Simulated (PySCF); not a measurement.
**Energy of Nb along an even scaling of the cell**

System: Nb (Im-3m, 1 atom in the cell).
Method: Kohn-Sham DFT of a periodic cell in Gaussian orbitals, PBEsol, DZVP-MOLOPT-SR/GTH-PBE, no spin polarisation (PySCF 2.14.0).

The 7 runs differ only in the geometry, by an even scaling of the cell at fixed fractional positions. The structure derives from an entry of the Crystallography Open Database.

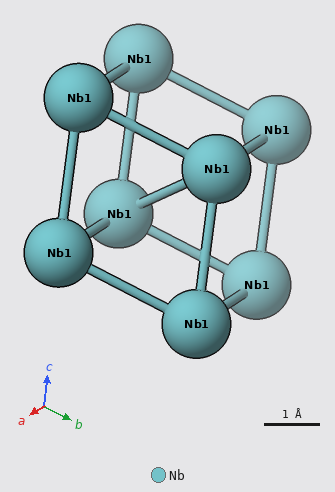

Figure 1. The structure of run 4 (ball-and-stick view of the cell of the calculation, seen slightly off an axis; atoms are numbered from 1 in the order of the input).

### The input of run 4
```python
import json
import numpy as np
from pyscf.pbc import gto, scf, dft, df

cell = gto.Cell()
cell.basis = 'DZVP-MOLOPT-SR-GTH-q13'
cell.pseudo = 'GTH-PBE-q13'
cell.fromfile('Nb.cif')
cell.ke_cutoff = 103  # hartree
cell.exp_to_discard = 0.02
cell.precision = 1e-08
cell.space_group_symmetry = True
cell.symmorphic = False
cell.max_memory = 5880  # MB
cell.verbose = 4
cell.build()

res = {}
kpts = cell.make_kpts([4, 4, 4], space_group_symmetry=True, time_reversal_symmetry=True)
cell.space_group_symmetry = False  # the mesh holds the operations; no search on the supercells of the integral code
mf = dft.KRKS(cell, kpts, xc='pbesol')
mf = mf.multigrid_numint()
mf = mf.smearing(sigma=0.00183747, method='fermi')  # hartree
mf.conv_tol = 1e-07
mf.max_cycle = 60

mf.kernel()
res.update(converged=bool(mf.converged), e_tot=mf.e_tot, nelec=cell.nelectron, nao=cell.nao, mesh=list(map(int, cell.mesh)), a=cell.lattice_vectors().tolist(), coords=cell.atom_coords().tolist(),
           mo_energy=[np.real(x).tolist() for x in mf.mo_energy], mo_occ=[np.real(x).tolist() for x in mf.mo_occ])
res.update(e_free=mf.e_free, e_zero=mf.e_zero)
res.update(kpts=kpts.kpts_scaled_ibz.tolist(), weights=kpts.weights_ibz.tolist())
res['parts'] = {k: float(np.real(v)) for k, v in mf.scf_summary.items() if np.isscalar(v)}
json.dump(res, open('results.json', 'w'))
if not mf.converged:
    raise SystemExit('SCF not converged')

print('levels (eV)')
for i, kp in enumerate(res['kpts'][:40]):
    print('k %7.4f %7.4f %7.4f  ' % tuple(kp), ' '.join('%.3f' % (x * 27.211386) for x in res['mo_energy'][i][:12]))

mf = mf.to_khf()  # unfold to the whole mesh
kpts = mf.kpts
# Mulliken populations
dm, s = np.asarray(mf.make_rdm1()), np.asarray(mf.get_ovlp())
sites = cell.aoslice_by_atom()[:, 2:]
tot = np.einsum('kij,kji->i', dm, s).real / len(kpts)
res['mulliken'] = [cell.atom_charge(i) - tot[a0:a1].sum() for i, (a0, a1) in enumerate(sites)]
print('Mulliken charges', np.round(res['mulliken'], 5))
res['done'] = True
json.dump(res, open('results.json', 'w'))
```

### File Nb.cif of run 4
```
data_Nb
_cell_length_a 2.88204594
_cell_length_b 2.88204594
_cell_length_c 2.88204594
_cell_angle_alpha 109.47122063
_cell_angle_beta 109.47122063
_cell_angle_gamma 109.47122063
_space_group_name_H-M_alt 'P1'
_space_group_name_Hall 'P 1'
_space_group_IT_number 1
loop_
_space_group_symop_operation_xyz
'x,y,z'
loop_
_atom_site_label
_atom_site_type_symbol
_atom_site_symmetry_multiplicity
_atom_site_Wyckoff_symbol
_atom_site_fract_x
_atom_site_fract_y
_atom_site_fract_z
_atom_site_occupancy
Nb1 Nb 1 a 0.0000000000 0.0000000000 0.0000000000 1
```

Command:
```bash
OMP_NUM_THREADS=4 python -u run.py > log
```

Lattice vectors (Å) and fractional positions of run 4:
```
  -1.663950    1.663950    1.663950
   1.663950   -1.663950    1.663950
   1.663950    1.663950   -1.663950
Nb  0.000000  0.000000  0.000000
```

Run 2 has the same physical settings and fractional positions; its lattice vectors (Å) are:
```
  -1.641461    1.641461    1.641461
   1.641461   -1.641461    1.641461
   1.641461    1.641461   -1.641461
```

### Results, with one run withheld

```tsv
run	volume per atom (Å³)	free energy per atom, from the lowest run given (meV)
1	17.322	14.79
2	17.691	?
3	18.060	0.00
4	18.428	6.93
5	18.797	22.15
6	19.165	44.83
7	19.534	74.21
```

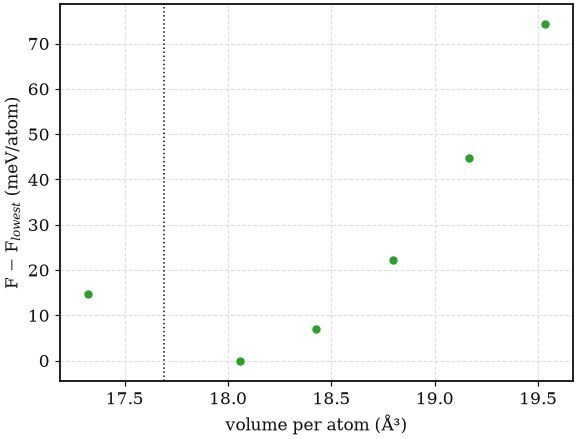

Figure 2. Free energy per atom of the runs given; the dotted line marks run 2.

Estimate the energy of run 2 from the others.

A cubic polynomial in V^(−2/3) (the Birch–Murnaghan form), fitted to the 6 runs given, misses them by at most 0.02 meV per atom. With x = V^(−2/3) − 0.14282 Å⁻², it reads F = 10.257 − 7088.6 x + 1.1827e+06 x² + 7.4782e+05 x³ (meV per atom). At run 2 it gives 2.26 meV per atom, and the run itself gives 2.28. The fit has its minimum at 17.961 Å³ per atom, where V d²F/dV² gives 201 GPa: the bulk modulus at this level, since symmetry fixes the shape and the positions.

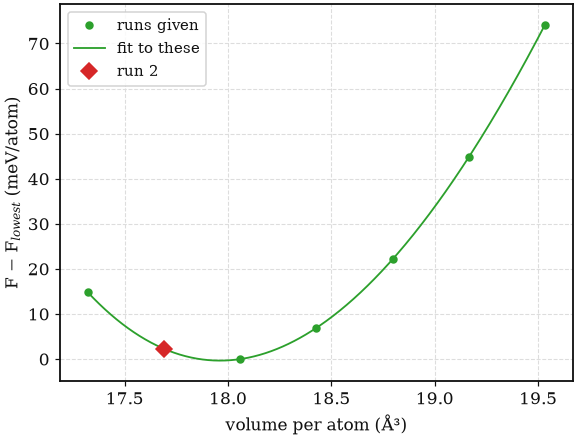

Figure 3. The fit and the withheld run.

### Output, shortened to warnings, some set-up lines, iterations and results (run 2)
```
k-points in IBZ                         weights
[...]
cycle= 1 E= -57.0159335296313  delta_E= 0.424  |g|= 0.588  |ddm|= 8.61
cycle= 2 E= -57.0255531587712  delta_E= -0.00962  |g|= 0.405  |ddm|= 4.39
cycle= 3 E= -57.0357834394425  delta_E= -0.0102  |g|= 0.00478  |ddm|= 1.75
cycle= 4 E= -57.035784302671  delta_E= -8.63e-07  |g|= 1.99e-06  |ddm|= 0.0205
cycle= 5 E= -57.0357843018651  delta_E= 8.06e-10  |g|= 4.57e-07  |ddm|= 1.47e-05
    sigma = 0.00183747  Optimized mu = 0.671771930845  entropy = 0.27804960003
nelec by numeric integration = 13.00000000034736
    Total E(T) = -57.0357843020022  Free energy = -57.0362952098007  E0 = -57.0360397559014
Extra cycle  E= -57.0357843020022  delta_E= -1.37e-10  |g|= 3.43e-07  |ddm|= 3.29e-06
converged SCF energy = -57.0357843020022
levels (eV)
k  0.0000  0.0000  0.0000   -37.532 -11.664 -11.664 -11.664 12.369 18.699 18.699 18.699 21.780 21.780 35.855 35.855
k  0.5000  0.5000 -0.0000   -37.275 -13.110 -12.120 -11.678 14.528 16.620 20.813 21.774 22.466 24.937 30.772 32.586
k  0.5000  0.5000  0.5000   -37.094 -12.653 -12.653 -12.653 14.485 14.485 24.154 24.154 24.154 28.444 28.444 28.444
k  0.7500  0.2500 -0.0000   -37.405 -12.415 -11.896 -11.670 14.328 17.529 18.261 21.105 21.214 21.912 35.854 36.476
k  0.7500  0.5000  0.5000   -37.185 -12.886 -12.393 -12.180 15.512 16.510 19.199 20.169 24.531 26.818 29.948 33.499
k  0.7500  0.7500  0.2500   -37.296 -12.444 -12.150 -12.150 15.858 17.224 19.350 19.350 20.921 23.235 37.905 38.253
k  0.7500  0.7500  0.5000   -37.275 -12.848 -12.277 -11.817 15.854 16.920 18.018 21.377 22.560 26.029 31.520 33.320
k  0.7500  0.7500  0.7500   -37.255 -12.401 -12.401 -12.401 17.234 17.234 17.234 22.578 22.578 29.000 31.040 31.040
Mulliken charges [-0.]
```

Notes: Points of doubt noted for this run: coarse mesh. The k-point mesh may be coarse for a cell of this size, so the results may not be converged.

Time and hardware: 7 timed runs behind this needed 32 to 36 s of wall time each (median 33 s), on 4 threads of AMD EPYC 7R43 (Zen 3). The hosts were shared with other jobs.
